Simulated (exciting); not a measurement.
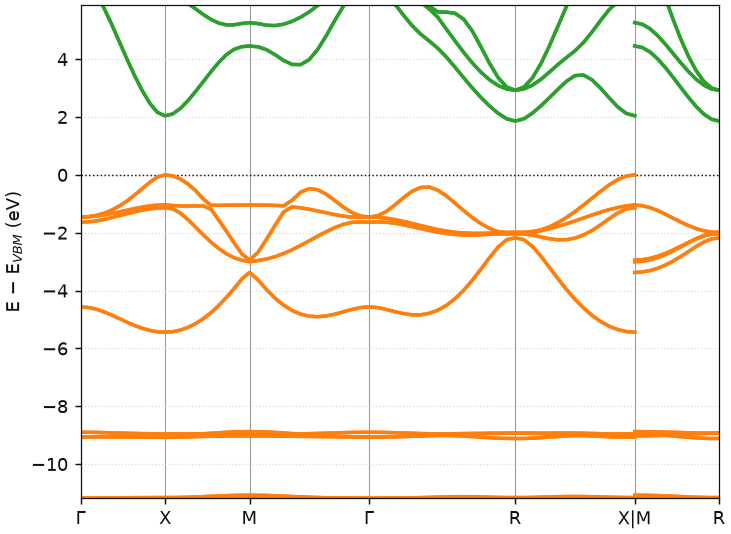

Band structure. Energies are counted from the top of the valence band.

What lattice type does the k path imply?

A simple cubic lattice: the path Γ–X–M–Γ–R–X|M–R runs through the special points of its Brillouin zone.

System: CsCl-type TlCl, space group Pm-3m (No. 221), 2 atoms in the cell.

```cif
data_structure
_symmetry_space_group_name_H-M 'Pm-3m'
_symmetry_Int_Tables_number 221
_cell_length_a 3.8340
_cell_length_b 3.8340
_cell_length_c 3.8340
_cell_angle_alpha 90.000
_cell_angle_beta 90.000
_cell_angle_gamma 90.000
_cell_volume 56.36
loop_
_atom_site_label
_atom_site_type_symbol
_atom_site_symmetry_multiplicity
_atom_site_Wyckoff_symbol
_atom_site_fract_x
_atom_site_fract_y
_atom_site_fract_z
_atom_site_occupancy
Tl1 Tl 1 a 0.00000 0.00000 0.00000 1
Cl1 Cl 1 b 0.50000 0.50000 0.50000 1
```

Computed with exciting: PBE, all-electron LAPW+lo, shipped species files, valence relativity iora*, spin-orbit coupling, no magnetisation, 5×5×5 k mesh.

Is there a gap? Give its size, its kind and where the band edges lie.

A semiconductor. The gap along this path is 1.86 eV and indirect, from the valence-band top at X to the conduction-band bottom at R; the smallest direct gap is 2.04 eV, at X.

What are the direct gaps at M, R and X?

The direct gaps are 5.50 eV at M, 3.85 eV at R and 2.04 eV at X.

LDA, GGA and most meta-GGA functionals understate gaps.

The PBE band structure with spin-orbit coupling behind this (2 atoms in its input) took 3.1 min (wall time) on one thread of Arm Neoverse V1. The command was `OMP_NUM_THREADS=1 exciting_smp`. The host was shared with other jobs.
